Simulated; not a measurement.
# InSe (R3m) in the unnamed code: band structure with HSE06

Aim: the band structure of InSe with HSE06.

Everything below comes from runs of the unnamed code. Logs are shortened: lines on timing, memory, paths and dates and some standing lists are left out, and cuts for length are marked.

**Experimental background.**

“The Interaction of Hydrogen with the van der Waals Crystal γ-InSe”, 2020, pmc:7321205 reports, for a bulk crystal of InSe at 300 K: band gap 1.25 eV.

The runs below are set against these values where they give the same quantity.

### Step 1. The crystal as given

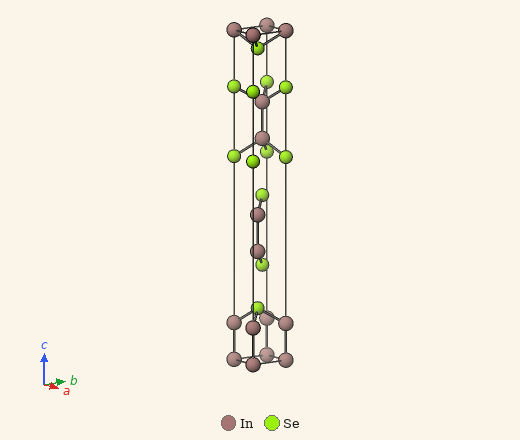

The structure, seen slightly off an axis (indium brown, selenium green).

### Step 2. Band structure, HSE06

The input, input.yaml:

```yaml
crystal:
  lattice:
    - [2.0, 1.1547005384, 8.44]
    - [-2.0, 1.1547005384, 8.44]
    - [0.0, -2.3094010768, 8.44]
  atoms:
    - { symbol: In, position: [0.8886, 0.8886, 0.8886] }
    - { symbol: In, position: [0.0, 0.0, 0.0] }
    - { symbol: Se, position: [0.1719, 0.1719, 0.1719] }
    - { symbol: Se, position: [0.3835, 0.3835, 0.3835] }
hamiltonian:
  xc: hse06
  pseudopotentials: { kind: paw }
kpoints:
  mp_grid: { grid: [5, 5, 5] }
  band_path:
    path:
      - [[0.0, 0.0, 0.0], [0.5, 0.0, 0.0], [0.5, 0.1791451724, -0.1791451724]]
      - [[0.8208548276, 0.5, 0.1791451724], [0.5, 0.5, 0.5], [0.0, 0.0, 0.0], [0.3395725862, 0.0, -0.3395725862]]
      - [[0.6604274138, 0.3395725862, 0.0], [0.5, 0.5, 0.0], [0.6604274138, 0.6604274138, 0.1791451724], [0.5, 0.5, 0.5]]
      - [[0.5, 0.0, 0.0], [0.8208548276, 0.3395725862, 0.3395725862]]
    npoints: 4
scf:
  occupations: { method: fermi_dirac, width: 0.05 }
  n_extra_bands: 10
output:
  forces: true
  stress: true
  eigenvalues: true
  fatbands: false
```

Potentials or basis: unnamed-code PAW.

Launch:

```sh
$ dft run input.yaml --threads 2 --pin off --max-ram 5632MiB --backend cpu --events-out ev --progress --plain --runs-dir out
```

The program printed:

```text
Warning: output.stress: scf.convergence.dr2_threshold = 1e-7 eV (the SCF's general default) is looser than the 4e-10 eV advised for a printed stress (1e-10 eV for each atom of the cell: 4). What an SCF threshold leaves in a stress goes as its square root, and in the free energy as the threshold itself, and one threshold admits the most on a small cell: of the crystals measured, under no hybrid functional and no lock of the moments, on runs that ended without the residual-converged pass, on stresses that held no estimate of that error, the worst erred by over 100 MPa in a component at 1e-7 eV an atom and by under 5 at 1e-10. Set scf.convergence.dr2_threshold to 4e-10 eV or tighter. The threshold is an SCF's pass mark: one that does not reach it within its budget of iterations ends unconverged, or closes short of it on a stop that the run arms, and scf.convergence.dr2_threshold's page says what that costs each kind of run
Warning: output.stress: scf.exx.energy_threshold = 1e-6 eV is looser than the 4e-8 eV advised for a stress under a hybrid functional (1e-8 eV for each atom of the cell: 4). Every SCF of the exchange loop can meet its threshold on dr2 while the loop round them stops early: no threshold on dr2 bounds what that leaves in the stress. Set scf.exx.energy_threshold to 4e-8 eV or tighter. The threshold is the loop's pass mark: a loop that does not reach it within its budget of cycles ends unconverged, and scf.exx.energy_threshold's page has the law
Warning: RAYON_NUM_THREADS=2 ignored (pool sized by the plan → 2); use --threads N
basis.fft_grid_basis auto: the FFT boxes are laid along the combinations [[1, 0, -1], [0, 1, -1], [0, 0, 1]] of the cell's own vectors, 4.000, 4.000 and 8.750 Å long. The dense box has 27×27×60 points. Along the cell's own vectors, as sized, it would have 60×60×60, 4.94 times as many. Of the 6 symmetry operations that the crystal satisfies within crystal.symmetry.tolerance (time reversal apart; of a slab, those that keep its plane) the dense box along the cell's own vectors carries 6, and the one as laid loses 4 of those. basis.fft_grid_basis: typed keeps the cell's own vectors: state it where this run's energies or levels are differenced outside the engine with another run's, or held beside a run that keeps those vectors.
scf.n_extra_bands = 10 over 29 filled bands (N_el = 58.0): the run solves 39 bands
Engine: dft, aarch64-unknown-linux-gnu
Pseudopotentials: kind: paw
Pseudopotential: In, paw, valence charge 13, recommended cutoff 420 eV (normal), In.paw
Pseudopotential: Se, paw, valence charge 16, recommended cutoff 420 eV (normal), Se.paw
Functional definition: HSE06
  parameter a = 0.25
  parameter omega = 0.11/bohr
  exchange = pbe_x - a*pbe_x_sr(omega) + a*exact_x_sr(omega)
  correlation = pbe_c
Crystal: 4 atoms, lattice volume = 116.948 Å³
Basis set: ecut = 420 eV, 2309 PW (Γ), FFT grids on a1−a3, a2−a3, a3, exchange–correlation on 54×54×120 points (8 copies of the dense FFT grid, shifted against one another)
Bands: 39, of which v1, the nominal top of the filled ones, is band 29 counted from 1 (28 counted from 0)
Symmetry: 6 space group operations
Space group: R3m (ITA 160), of the structure as read, at distance tolerance 4.9e-5 Å
k-points: 19 of 125 (time reversal used)
Non-local potential: In, projectors of the file, l = 0: 2, l = 1: 2, l = 2: 2, l = 3: 2
Non-local potential: Se, projectors of the file, l = 0: 2, l = 1: 2, l = 2: 3, l = 3: 1
PAW form: soft (Blöchl's): semilocal exchange-correlation on the pseudo side does not see the compensation charge
PAW frozen core: In, regenerated for the run's functional, and the local potential with it (the file was generated under x = pbe(κ = 0.804, μ = 0.2195149727645171), c = pbe(β = 0.06672455060314922))
PAW frozen core: Se, regenerated for the run's functional, and the local potential with it (the file was generated under x = pbe(κ = 0.804, μ = 0.2195149727645171), c = pbe(β = 0.06672455060314922))
PAW one-centre angular grid: In, 590 points (default); XC on 64 Gauss nodes
PAW one-centre angular grid: Se, 590 points (default); XC on 64 Gauss nodes
Initial density: superposition of atomic densities (neutral atoms: chi_scale 0, normalization atom), corrected by the library's trained network
Initial wavefunctions: pseudopotential atomic-orbital guess
Functional: x = pbe(κ = 0.804, μ = 0.2195149727645171), c = pbe(β = 0.06672455060314922), warm-up for x = pbe(κ = 0.804, μ = 0.2195149727645171) + 0.25 (exact − pbe) at short range (hse, ω = 0.20786987370883472 Å⁻¹), c = pbe(β = 0.06672455060314922); HSE06 as pw.x's `hse` composes it (authors' and Libxc's form: `xc: wpbeh`)
SCF iter   1: F=—  HF=-22135.852105 eV  |F-HF|=—  |Δ(HF+E_count)|=         —  Δρ=1.77e-3  dr2=1.09e-2  ethr=1.77e-3  ⟨swp⟩=11.3  Hψ=3245  notcnv=1
preconditioner: auto → none  [insulator: Δε(μ)=0.966 eV  Ē_g=15.589 eV  σ=0.050 eV  W_gap=1.00  n_scr=30 (ndim 8)  ℏωp=21.2 eV  f_vac=0.086  D(μ)=0.00/eV (n_scr^D=0)]
SCF iter   2: F=—  HF=-22135.854772 eV  |F-HF|=—  |Δ(HF+E_count)|=   2.67e-3  Δρ=1.61e-3  dr2=2.13e-2  ethr=1.89e-5  ⟨swp⟩=5.3  Hψ=2151  notcnv=0  defer=5
iter 3 solved again at ethr=4.82e-7 eV; its pass at ethr=1.89e-5 eV (dr2=2.80e-4 eV) is discarded
SCF iter   3: F=—  HF=-22135.850962 eV  |F-HF|=—  |Δ(HF+E_count)|=   3.81e-3  Δρ=3.33e-4  dr2=3.09e-4  ethr=4.82e-7  ⟨swp⟩=4.1  Hψ=3641  notcnv=0  defer=1
SCF iter   4: F=-22135.851047 eV  HF=-22135.851011 eV  |F-HF|=3.68e-5  |Δ(HF+E_count)|=   4.87e-5  Δρ=1.44e-4  dr2=1.44e-5  ethr=4.82e-7  ⟨swp⟩=3.0  Hψ=1382  notcnv=0
SCF 1 stopped early in 4 iterations: F = -22135.851047 eV  dr2 = 1.44e-5
Initial density: handed on by an earlier stage of this run
Initial wavefunctions: those handed on with the density
[... 12 lines left out ...]
SCF 2 stopped early in 8 iterations: F = -22146.910519 eV  dr2 = 1.73e-6
  Residual-converged pass: ⟨swp⟩=4.0  Hψ=2168  notcnv=0  max |occ|·‖R‖ = 6.6e-6 eV (tolerance 6.7e-6 eV)  dr2=1.71e-6  dr2_onsite=4.53e-8  max |Δocc| = 3.2e-13
hybrid outer 1: dexx = +1.629e-2 eV, tail = 9.71e-5 eV
Exchange kernel: α = 0.2500, screened, ω = 0.2079 Å⁻¹, Wigner–Seitz truncation, v(0) = 1045.4136 eV·Å³, q-mesh 5×5×5, nearest image of the exchange supercell L = 20.00 Å, pair-density grid 24×24×60, without the augmentation charges, whose exchange is taken in its separable form by FFT convolution over the k-point mesh (the finest that the files' search goes to), smooth part of the exact exchange by density-matrix convolution
Frozen-core exchange: fock
SCF iter   1: F=—  HF=-22146.910605 eV  |F-HF|=—  |Δ(HF+E_count)|=         —  Δρ=5.63e-5  dr2=4.86e-6  ethr=8.37e-7  ⟨swp⟩=6.4  Hψ=1701  notcnv=0
preconditioner: auto → none  [insulator: Δε(μ)=1.569 eV  Ē_g=17.578 eV  σ=0.050 eV  W_gap=1.00  n_scr=30 (ndim 8)  ℏωp=21.2 eV  f_vac=0.084  D(μ)=0.00/eV (n_scr^D=0)]
SCF iter   2: F=—  HF=-22146.910606 eV  |F-HF|=—  |Δ(HF+E_count)|=   6.49e-7  Δρ=2.05e-5  dr2=2.92e-7  ethr=6.30e-9  ⟨swp⟩=4.0  Hψ=2087  notcnv=0
SCF iter   3: F=—  HF=-22146.910606 eV  |F-HF|=—  |Δ(HF+E_count)|=   5.59e-7  Δρ=1.34e-5  dr2=1.43e-7  ethr=3.52e-10  ⟨swp⟩=4.4  Hψ=2047  notcnv=0  defer=6
SCF iter   4: F=—  HF=-22146.910606 eV  |F-HF|=—  |Δ(HF+E_count)|=   2.15e-8  Δρ=4.10e-6  dr2=1.03e-8  ethr=2.24e-10  ⟨swp⟩=3.2  Hψ=1385  notcnv=0  defer=1
SCF iter   5: F=-22146.910606 eV  HF=-22146.910606 eV  |F-HF|=1.51e-9  |Δ(HF+E_count)|=   1.03e-8  Δρ=1.21e-6  dr2=1.46e-9  ethr=1.63e-11  ⟨swp⟩=5.7  Hψ=1897  notcnv=0  defer=19
SCF 3 converged in 5 iterations: F = -22146.910606 eV  dr2 = 1.46e-9
  Residual-converged pass: ⟨swp⟩=3.2  Hψ=1847  notcnv=0  max |occ|·‖R‖ = 6.2e-7 eV (tolerance 6.3e-7 eV)  dr2=1.41e-9  dr2_onsite=6.09e-10  max |Δocc| = 4.9e-16
hybrid outer 2: dexx = +7.670e-7 eV, tail = 3.59e-8 eV, Δε = 1.44e-3 eV (about 5.37e-5 eV left of the loop's levels), ΔF = 5.66e-3 eV/Å (tail 9.44e-4)
NSCF: frozen V_eff on 40 k-points
hybrid SCF converged: 2 outer / 13 inner (+4 warm-up), last move |dexx| = 7.67e-7 eV, tail = 3.59e-8 eV
Stability not checked: this state was not tested for a lower state beside it, because the functional holds exact exchange (a hybrid, or Hartree-Fock), whose exchange loop this test does not read (fock_operator; see scf.lower_state_search)
Free energy (F): -22146.910606 eV
Frozen-core exchange: fock
Harris-Foulkes:  -22146.910606 eV  (|F-HF|=1.51e-9)
Internal energy: -22146.910606 eV  (E = F + TS)
E sigma→0 (E₀):  -22146.910606 eV
Fermi energy:    7.443628 eV
--- Per-component energies (eV) ---
  E_band       = -1057.188733
  E_kinetic    = 722.135649
  E_local      = -7920.102879  (includes V_loc(G=0)·N_el)
  E_nonlocal   = -457.790632
  E_hartree    = 3655.457967
  E_xc         = -508.814608
  E_vxc        = -315.426913  (∫ρ·V_xc dr)
  E_exx        = -201.229627  (= α·E_x^exact, valence–valence)
  E_paw        = -12071.242000  (= ΣΔE_a)
  E_vpaw       = 5.538775  (= ΣTr[D̂ρ^β])
  E_aug_tail   = -0.001160  (compensation charges beyond the density's cutoff)
  E_ewald      = -5364.203816
  E_core_change = -1.119502  (= ΣΔE_core)
  E_smearing   = -0.000000  (= −TS)
  E_closure    = 0.000001  (closes the sum)
  Σ components = -22146.910606   (vs F -22146.910606, Δ=0.00e0)
--- Forces (eV/Å), atoms counted from 1 ---
  atom   1  In     0.00000000    -0.00000000     0.18115470
  atom   2  In    -0.00000000    -0.00000000    -0.16245914
  atom   3  Se     0.00000000     0.00000000     0.05491868
  atom   4  Se     0.00000000     0.00000000    -0.07360378
  max |Σ_I F_I| component: 1.05e-5 eV/Å
--- Stress (GPa, compression-positive) ---
        1.413386       0.000000      -0.000000
        0.000000       1.413386      -0.000000
        0.000000      -0.000000       0.310489
  P = ⅓ Tr σ = 1.0458 GPa (10.458 kbar)
--- Band table (eV; the first three rows and the last of 19) ---
  k-point 0: bands = ["-44.3869", "-44.3869", "-44.3773", "-44.3773", "-44.3597", "-44.3597", "-44.3516", "-44.3516", "-44.3483", "-44.3407", "-9.7071", "-9.5490", "-9.5490", "-9.4754", "-9.4754", "-9.4428", "-9.4428", "-9.2669", "-9.2669", "-9.2378", "-7.9841", "-7.5588", "-0.0070", "3.2375", "5.2875", "5.4185", "5.4185", "5.5179", "5.5179", "9.3077", "9.7352", "12.1133", "12.1133", "12.8806", "13.2602", "13.2602", "15.2538", "16.3734", "16.8957"]
  k-point 1: bands = ["-44.3869", "-44.3869", "-44.3773", "-44.3773", "-44.3597", "-44.3597", "-44.3516", "-44.3516", "-44.3483", "-44.3406", "-9.7268", "-9.6327", "-9.5869", "-9.5406", "-9.4526", "-9.4487", "-9.4266", "-9.3089", "-9.2703", "-9.1679", "-7.5653", "-7.1964", "0.2879", "2.4560", "3.5590", "4.7201", "4.9534", "5.1020", "5.7775", "9.8250", "10.0991", "11.6723", "12.0047", "12.4267", "13.8141", "14.0678", "14.3286", "15.8691", "16.6321"]
  k-point 2: bands = ["-44.3869", "-44.3868", "-44.3773", "-44.3772", "-44.3597", "-44.3597", "-44.3516", "-44.3516", "-44.3482", "-44.3406", "-9.8332", "-9.7247", "-9.6446", "-9.5369", "-9.4680", "-9.4060", "-9.3893", "-9.3315", "-9.2746", "-9.1127", "-6.7892", "-6.5599", "0.0780", "1.0036", "2.7918", "4.3735", "4.4527", "4.4987", "5.3005", "8.7939", "9.6136", "11.2643", "11.7252", "12.5252", "14.2194", "14.3068", "14.9639", "15.4684", "16.9450"]
  k-point 18: bands = ["-44.3869", "-44.3869", "-44.3773", "-44.3773", "-44.3597", "-44.3597", "-44.3516", "-44.3516", "-44.3483", "-44.3406", "-9.7241", "-9.6275", "-9.5948", "-9.5408", "-9.4526", "-9.4486", "-9.4266", "-9.3111", "-9.2702", "-9.1676", "-7.4575", "-7.3158", "0.4940", "2.2989", "3.6833", "3.9805", "4.8679", "5.1977", "6.4729", "9.5289", "10.3402", "11.6130", "12.0840", "12.2975", "14.1489", "14.2323", "14.7114", "15.5348", "16.0994"]
```

Run time: 20 min. Hardware: 2 threads of Arm Neoverse V1, shared host; peak memory 3.3 GiB.

What came out:

- Free energy: -22146.9106 eV
- Pressure: 1.0 GPa
- Largest force: 0.181 eV/Å
- Band gap on the k mesh: 1.57 eV, direct
- Band gap along the path: 1.18 eV, direct

Forces in eV/Å, atoms in the order of the input:
```
In   0.000  0.000  0.181
In   0.000  0.000 -0.162
Se   0.000  0.000  0.055
Se   0.000  0.000 -0.074
```

Levels at the corners of the path, in eV from the valence-band top:
```
point  band 25  band 26  band 27  band 28  band 29  band 30  band 31  band 32  band 33  band 34
    Γ    -1.57    -1.44    -1.44    -1.34    -1.34     2.45     2.87     5.25     5.25     6.02
    L    -3.78    -2.59    -2.57    -2.46    -1.78     1.82     2.72     4.38     4.74     5.65
   B1    -4.36    -4.01    -2.79    -2.48    -1.86     2.31     3.26     4.09     5.22     6.77
    B    -4.36    -4.01    -2.79    -2.48    -1.86     2.31     3.26     4.09     5.22     6.77
    Z    -1.52    -1.52    -1.26    -1.26     0.00     1.18     2.96     5.16     5.16     6.53
    Γ    -1.57    -1.44    -1.44    -1.34    -1.34     2.45     2.87     5.25     5.25     6.02
    X    -4.36    -4.03    -2.83    -2.45    -1.83     2.35     3.17     4.14     5.18     6.79
    Q    -4.36    -4.03    -2.83    -2.45    -1.83     2.35     3.17     4.14     5.18     6.79
    F    -3.50    -2.92    -2.74    -2.27    -1.60     1.88     2.64     4.02     4.33     5.21
   P1    -3.55    -2.84    -2.71    -2.30    -1.73     2.10     2.46     4.09     4.52     5.30
    Z    -1.52    -1.52    -1.26    -1.26     0.00     1.18     2.96     5.16     5.16     6.53
    L    -3.78    -2.59    -2.57    -2.46    -1.78     1.82     2.72     4.38     4.74     5.65
    P    -3.55    -2.84    -2.71    -2.30    -1.73     2.10     2.46     4.09     4.52     5.30
```

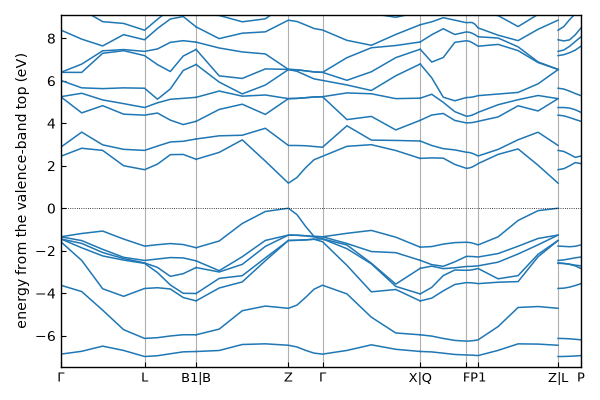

Bands along the path. Deeper bands lie below the picture.

Caveat: the k mesh misses the band edges, so the gap on the mesh is wider than the one along the path; spin-orbit coupling is left out, which moves the levels of the heavy elements; the thresholds are loose for stress.

### Step 3. Comparison with measurements

Step 2. Measured gap of InSe: 1.25 eV (300 K; “The Interaction of Hydrogen with the van der Waals Crystal γ-InSe”, 2020, pmc:7321205). This calculation gives 1.18 eV (-0.07 eV). Spin-orbit coupling on In, Se is left out. The value is that of HSE06, without temperature or zero-point motion.
